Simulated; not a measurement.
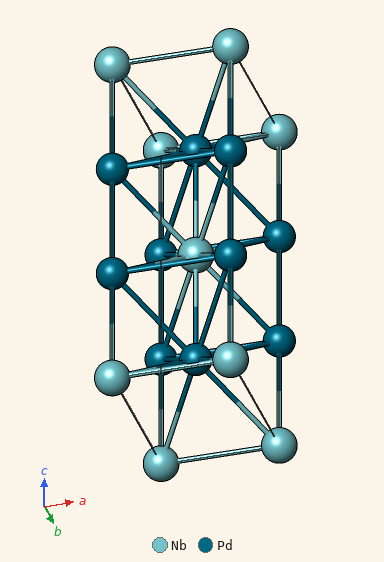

Crystal structure, ball-and-stick style, seen from a general direction. The parallelepiped is the conventional unit cell.

The box has a = 2.835 Å, b = 3.945 Å, c = 8.441 Å, α = 90.00°, β = 90.00°, γ = 90.00°.

What composition does the cell have?

Answer. NbPd2. The cell holds 2 Nb, 4 Pd, counting shared atoms by their share.

Which Bravais lattice does it have?

Answer. Body-centred orthorhombic.

What space-group symmetry does the structure have?

Answer. Immm (No. 71), with Nb on 2a and Pd on 4i.

Its origin is a structure listed in the Materials Project. Earlier steps of the study may have refined or changed the cell and positions. The program was used for an electronic-structure calculation on it.

Cost: the PBE single point behind this (3 atoms in its input) took 5.8 s of wall time on one thread of Arm Neoverse V2, with a peak memory of 0.37 GiB. The host was shared, so the time is rough. The program was a development build.
